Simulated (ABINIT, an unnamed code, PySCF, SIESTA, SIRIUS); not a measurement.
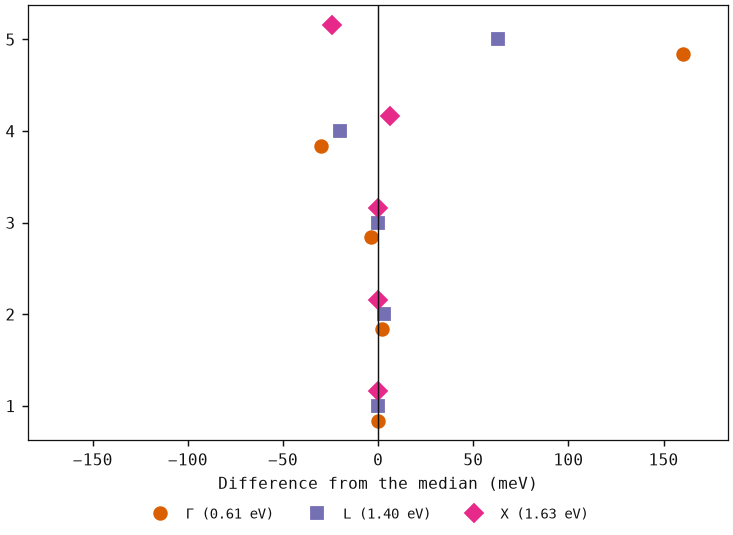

Lowest conduction level at each named k point, counted from the valence-band top at Γ, for zincblende InP, space group F-43m (No. 216), 2 atoms in the primitive cell; cubic a = 5.861 Å. Five programs ran PBEsol (no spin polarisation, no spin-orbit coupling) on the same cell and 8×8×8 k mesh. The plot shows each result less the median of the plane-wave and all-electron runs, which the legend gives.

**The programs are ABINIT, the unnamed code, PySCF, SIESTA and SIRIUS LAPW. Which number lies farthest out, and which program is it likely to be?**

Number 5, off by +160 meV at Γ; it is SIESTA (local basis). The numbers: 1 ABINIT; 2 the unnamed code; 3 SIRIUS LAPW; 4 PySCF; 5 SIESTA.

The plane-wave and all-electron programs (unnamed code, SIRIUS LAPW and ABINIT) agree within 7 meV at these points. PySCF departs by up to −30 meV (at Γ) and SIESTA departs by up to +160 meV (at Γ).

| program | kind | valence electrons | Γ (eV) | L (eV) | X (eV) |
| --- | --- | --- | --- | --- | --- |
| ABINIT | plane waves | 18 | 0.614 | 1.399 | 1.633 |
| unnamed code | plane waves | 18 | 0.616 | 1.402 | 1.633 |
| SIRIUS LAPW | all-electron | – | 0.610 | 1.399 | 1.633 |
| PySCF | local basis | 18 | 0.584 | 1.379 | 1.639 |
| SIESTA | local basis | 18 | 0.774 | 1.462 | 1.609 |

Settings. PseudoDojo NC SR PBEsol v0.4.1 standard, 952 eV cutoff, Fermi-Dirac smearing of 0.05 eV (ABINIT). Unnamed-code PAW, 420 eV cutoff, Fermi-Dirac smearing of 0.05 eV (unnamed code). all-electron FP-LAPW, Fermi-Dirac smearing of 0.05 eV (SIRIUS 7.12.0). DZVP-MOLOPT-SR/GTH-PBE (potentials made for PBE), 8×8×8 k mesh in the self-consistent step, Fermi-Dirac smearing of 0.05 eV (PySCF 2.14.0). PseudoDojo 0.4 standard (PBEsol files), Fermi-Dirac smearing of 0.05 eV (SIESTA).

Spin-orbit coupling is left out, which matters for In. LDA, GGA and most meta-GGA functionals understate gaps. PySCF and SIESTA: the basis of atomic orbitals isn't converged, which shifts gaps and empty levels. The unnamed code: the PAW data sets were made with another functional. PySCF: the potentials were made for another functional.

Wall-clock times with 2 atoms in the input: PBEsol band structure in the unnamed code, 2.5 s on 2 threads. The times give a sense of scale. The hosts were shared with other jobs. The unnamed code was a development build.
